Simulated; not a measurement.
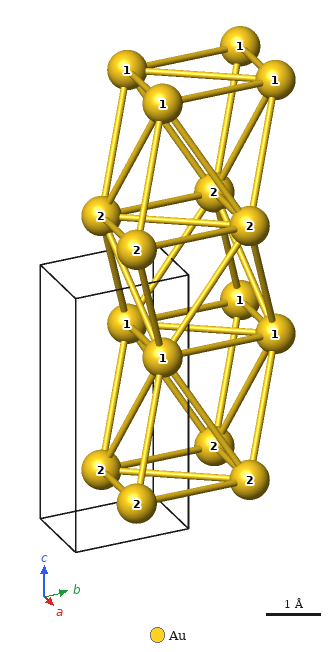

The starting point is a symmetric starting cell of Au. Style: ball-and-stick. Shown: the cell of the calculation, repeated 2 × 2 × 2 with one cell outlined, slightly off an axis.

Level of theory: DFT LDA, scalar-relativistic, plane waves, PAW. (plane-wave cutoff 420 eV; k-point mesh 18 × 18 × 10; occupations gaussian; smearing width 0.1 eV; no spin polarisation)

Change: All lengths are scaled by −2.2 % (volume −6.3 %), the atoms keeping their fractional coordinates. No relaxation follows. The starting cell wasn't computed here and needn't be at equilibrium, so the pressure needn't be due to the change alone.

Q: Predict the response.

A: The pressure is −0.7 GPa (not all of it need come from the change, since the unchanged cell can be under pressure at this level too). The principal stresses (compression positive) are −0.8 GPa along c and −0.6 GPa across it. All forces vanish by symmetry. Among the bonded contacts that change: Au–Au 2.959 → 2.896 Å, Au–Au 2.900 → 2.838 Å. The space group stays P6_3/mmc (No. 194).

Drawn alike, the variant:

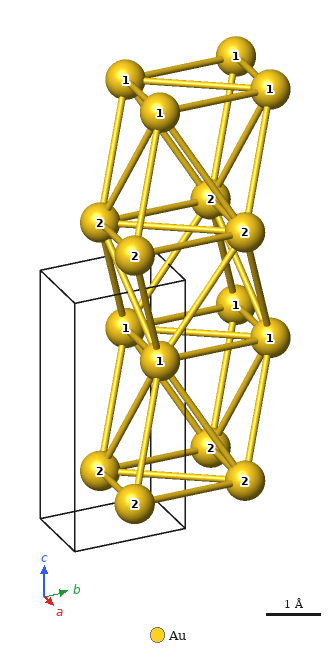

Time and hardware: the LDA single point behind this (2 atoms in its input) took 9.7 s (wall time) on one thread (processor not recorded). The program was a development build.
